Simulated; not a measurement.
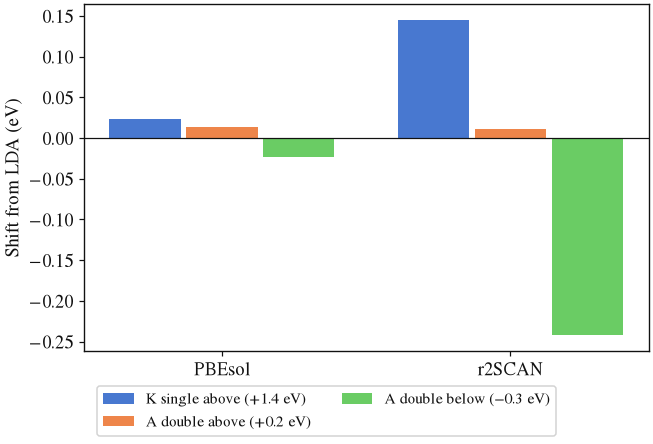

Levels near the Fermi level of TaSeS, space group P3m1, 3 atoms in the cell (a = 3.433 Å, c = 6.400 Å (hexagonal axes)), a metal, by three methods on one cell, as shifts from LDA. Each level is counted from the Fermi level of its run and named by k point, degeneracy (spin aside) and side; the legend gives its LDA energy. The cell is at −7 GPa in LDA.

**Which method departs most from LDA, and how?**

r2SCAN: it moves K single above by +0.14 eV, A double above by +0.01 eV and A double below by −0.24 eV. At these levels the other method stays within 0.02 eV of LDA.

```csv
method,K single above (eV),A double above (eV),A double below (eV)
LDA,1.37,0.18,−0.26
PBEsol,1.39,0.19,−0.29
r2SCAN,1.51,0.19,−0.51
```

Settings. LDA: all-electron LAPW, 9×9×4 k mesh, Fermi-Dirac smearing of 0.05 eV. PBEsol: all-electron LAPW, 9×9×4 k mesh, Fermi-Dirac smearing of 0.05 eV. r2SCAN: all-electron LAPW, 9×9×4 k mesh, Fermi-Dirac smearing of 0.05 eV. No run carries moments or holds spin-orbit coupling.

An odd number of electrons without spin polarisation forces a metal. Spin-orbit coupling is left out, which matters for Ta and Se. The cell comes from a database of computed structures, and whether it is the stable form of this composition wasn't checked. The Fermi levels are those of this mesh and smearing.

Wall time of the runs with 3 atoms in the input: LDA single point, 23 s; r2SCAN single point, 26 s; PBEsol single point, 29 s. They ran on 2 threads of Arm Neoverse V2. Launch command: `dft run input.yaml --threads 2 --pin off --max-ram 8192MiB --backend cpu --events-out ev --progress --plain --runs-dir out`. The times give a sense of scale, and aren't a controlled comparison. The hosts were shared, so the times are rough. The program was a development build.
